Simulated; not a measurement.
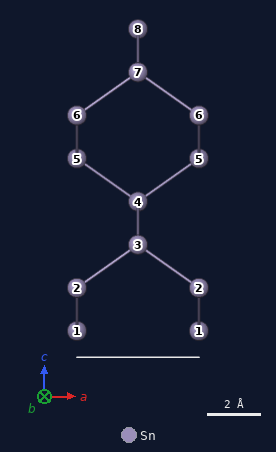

This is the input geometry for a relaxation of a slab of composition Sn (cut from the Fd-3m phase). A ball-and-stick model of the 1 × 2 repeat of the cell, outlined in the plane, without the vacuum, seen along the b axis.

Case: (1 0 0) slab, atoms relaxed. The slab is the (1 0 0) face of Sn.

These are results of DFT PBEsol, scalar-relativistic, plane waves, PAW, not measurements.

Input
```yaml
crystal:
  lattice:
    - [4.6255804191, 0.0, 0.0]
    - [0.0, 4.6255804191, 0.0]
    - [0.0, 0.0, 26.4477274845]
  atoms:
    - { symbol: Sn, position: [0.0, 0.5, 0.2835782395] }
    - { symbol: Sn, position: [0.0, 0.0, 0.3454130282] }
    - { symbol: Sn, position: [0.5, 0.0, 0.4072478169] }
    - { symbol: Sn, position: [0.5, 0.5, 0.4690826056] }
    - { symbol: Sn, position: [0.0, 0.5, 0.5309173944] }
    - { symbol: Sn, position: [0.0, 0.0, 0.5927521831] }
    - { symbol: Sn, position: [0.5, 0.0, 0.6545869718] }
    - { symbol: Sn, position: [0.5, 0.5, 0.7164217605] }
basis:
  ecutwfc: 420
kpoints:
  mp_grid: { grid: [8, 8, 1] }
hamiltonian:
  xc: pbesol
scf:
  occupations: { method: gaussian, width: 0.1 }
output:
  forces: true
  eigenvalues: true
relax:
  adjacent_minimum: "off"
  f_tol: 0.02
  max_steps: 60
efield:
  axis: 3
  dipole_correction: true
  ramp_width: 0.04
```

Run as
```bash
dft run input.yaml --threads 1 --pin off --max-ram 2560MiB --backend cpu --events-out ev --progress --plain --runs-dir out
```

Where does the relaxation end?

The largest moves relative to the structure's centre, 0.039 Å, are those of Sn1 and Sn8. Sn8 goes along the normal (+c). The lattice vectors keep their values. Some distances before and after: Sn1–Sn2 2.833 → 2.850 Å. After 2 geometry steps the energy has fallen by 3.3 meV per cell of the calculation. Largest force component: 0.11 eV/Å at the start, 0.011 eV/Å at the end. The run took 4.1 min on 1 thread of Arm Neoverse V2 (shared host), peak memory 0.99 GiB.

Step by step:

```
step  E − E(0), meV/atom  largest force component, eV/Å
   0                0.00                         0.1073
   1               -0.24                         0.0755
   2               -0.41                         0.0111
```
